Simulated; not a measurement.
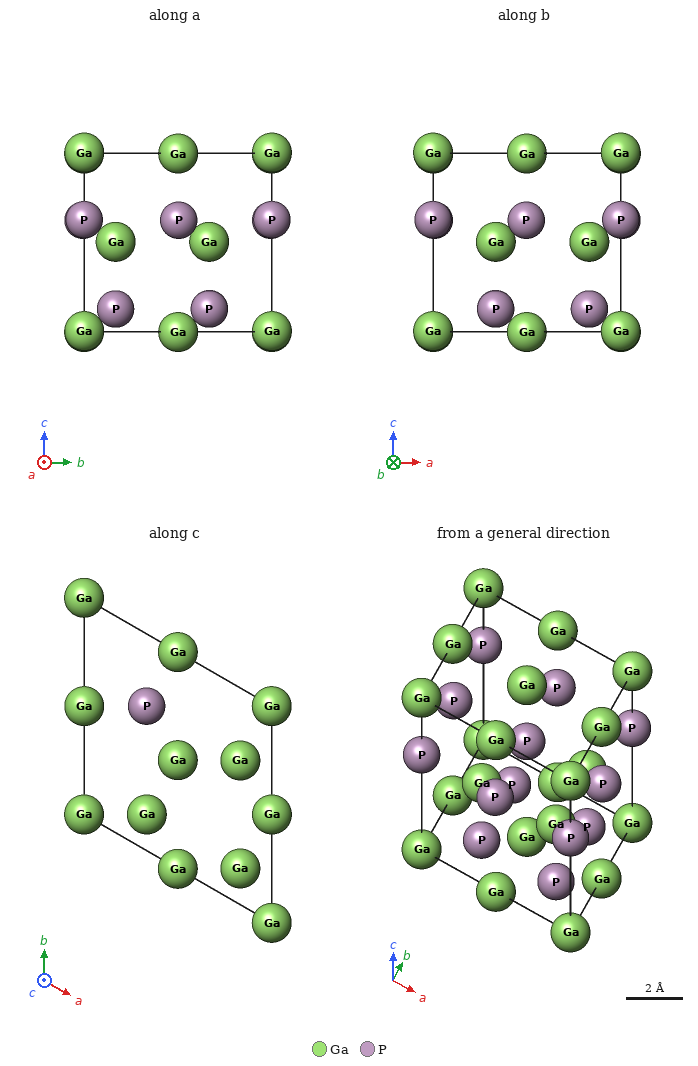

The crystal in a spheres-only representation, seen along the a axis, along the b axis, along the c axis and from a general direction. The parallelepiped is the conventional unit cell.

Cell dimensions are a = 7.762 Å, b = 7.762 Å, c = 6.394 Å, α = 90.00°, β = 90.00°, γ = 120.00°.

**Count the atoms and give the formula.**

Ga$_{7}$P$_{8}$. The cell holds 7 Ga, 8 P, counting shared atoms by their share.

**Determine the space group.**

P3m1 (No. 156).

Starting structure: a structure listed in the Materials Project, repeated into a supercell with a point defect put in. The atoms were relaxed in a fixed cell with DFT PBE, scalar-relativistic, plane waves, PAW.

The PBE relaxation behind this (15 atoms in its input) took 64 s of wall time on 4 threads of Intel Xeon at 2.5 GHz (Skylake/Cascade Lake), with a peak memory of 1 GiB. The host was shared with other jobs. The program was a development build.
